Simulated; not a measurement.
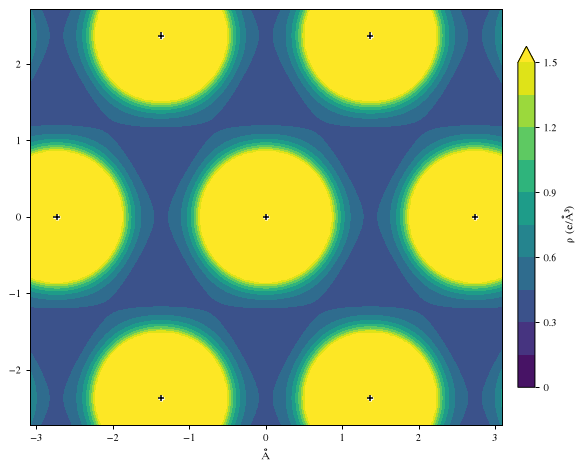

The valence electron density on a plane through atoms (crosses mark nuclei in the plane).

These are results of an electronic-structure code, DFT PBE, scalar-relativistic, plane waves, PAW, not measurements.

Candidates:
A. GeS, a = 10.79 Å, b = 3.66 Å, c = 4.46 Å, α = 90.00°, β = 90.00°, γ = 90.00°. Space group Pnma; a cell that goes back to a database of computed crystals (as listed there, or changed since), not necessarily the ambient phase.
B. Ir, a = 3.87 Å, b = 3.87 Å, c = 3.87 Å, α = 90.00°, β = 90.00°, γ = 90.00°. Space group Fm-3m; computed without spin polarisation.
C. HIr12Cl (slab), a = 5.47 Å, b = 5.47 Å, c = 22.74 Å, α = 90.00°, β = 90.00°, γ = 120.00°. Computed without spin polarisation.

### Which system is this?

Candidate B: Ir on the (111) plane of the conventional cell, which holds Ir. Ir–Ir (2.74 Å): the density is about 0.43 e/Å³ at the midpoint.

Wall-clock times: PBE cell relaxation (2 runs), 2.8 to 67 s each; PBE relaxation (14 atoms), 1.7 min. They ran on 4 threads of various AMD EPYC and Arm Neoverse processors. Each time covers all that its run computed. The hosts were shared with other jobs. The program was a development build.
